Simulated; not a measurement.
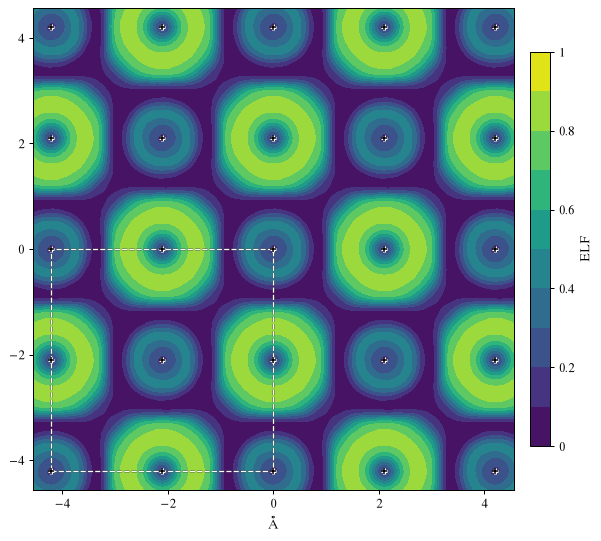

The electron localisation function on a plane through atoms (crosses mark nuclei in the plane).

Computed with DFT PBE+D3(BJ), scalar-relativistic, plane waves, PAW.

Candidates:
A. Mg₁₂RuO₁₂ (slab), a = 5.15 Å, b = 5.15 Å, c = 27.50 Å, α = 90.00°, β = 90.00°, γ = 120.00°. Relaxed with some atoms held in place (force components of up to 1.5 eV/Å remain on those); spin-polarised.
B. MgO, a = 4.21 Å, b = 4.21 Å, c = 4.21 Å, α = 90.00°, β = 90.00°, γ = 90.00°. Space group Fm-3m.

Which candidate gave the map?

Candidate B: MgO on the (100) plane of the conventional cell, which holds Mg and O. Mg–O (2.10 Å): the ELF peaks at about 0.85 in the valence shell of O, 0.6 Å from its nucleus, and is about 0.35 at the midpoint (a closed-shell, largely ionic contact).

Wall time of the runs: PBE+D3(BJ) cell relaxation (2 atoms), 1.7 s; PBE+D3(BJ) relaxation (25 atoms), 5.5 min. They ran on 4 threads of AMD EPYC 7R43 (Zen 3). Each time covers all that its run computed. The hosts were shared with other jobs. The program was a development build.
